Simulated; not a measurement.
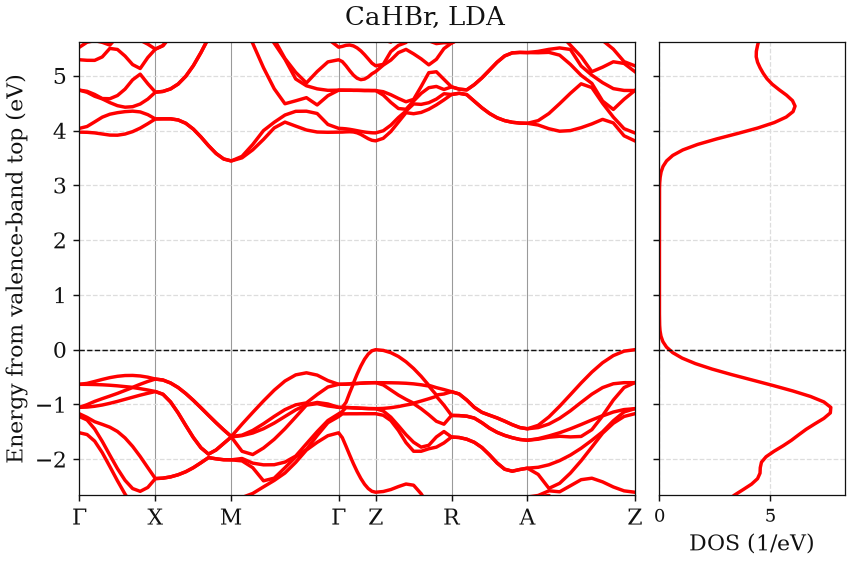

Band structure and density of states. Energies are counted from the top of the valence band. The path runs straight from each named point to the next. The DOS curve is built from the levels of the k mesh with Gaussians 0.55 eV wide, which also blur the band edges; ripples of that width can come from the mesh.

Calculation on CaHBr, space group P4/nmm (No. 129), 6 atoms in the cell; a = 3.858 Å, c = 7.911 Å (tetragonal axes).

Computed with an electronic-structure code: LDA, all-electron LAPW, no spin polarisation, no spin-orbit coupling, 7×7×4 k mesh, Fermi-Dirac smearing of 0.05 eV.

### Read off the fundamental gap and say whether it is direct.

The material is gapped. The gap along this path is 3.45 eV and indirect, from the valence-band top at Z to the conduction-band bottom at M; the smallest direct gap is 3.81 eV, at Z.

### What are the direct gaps at R, Γ and X?

The direct gaps are 5.42 eV at R, 4.60 eV at Γ and 4.75 eV at X.

### How much do the top valence band and the lowest conduction band disperse along the path?

The top valence band spans 1.6 eV and the lowest conduction band 1.2 eV.

### How many bands meet at the valence-band top?

The top valence level at Z is a single band, not degenerate (spin aside).

### Where is the tallest peak of the filled states in the window?

Within the window shown, the tallest peak of the filled states lies 1.1 eV under the valence-band top, at about 7.7 states per eV and cell.

Forces of over 1 eV/Å show positions far from the minimum, so gaps and moduli don't describe the material at rest. Spin-orbit coupling is left out, which matters for Br. LDA, GGA and most meta-GGA functionals understate gaps.

A run of the LDA band structure behind this (6 atoms in its input) needed 7.7 s (wall time) on 4 threads of Intel Xeon 6975P-C (Granite Rapids). The command was `dft run input.yaml --threads 4 --pin off --max-ram 12288MiB --backend cpu --events-out ev --progress --plain --runs-dir out`. The host was shared with other jobs. The program was a development build.
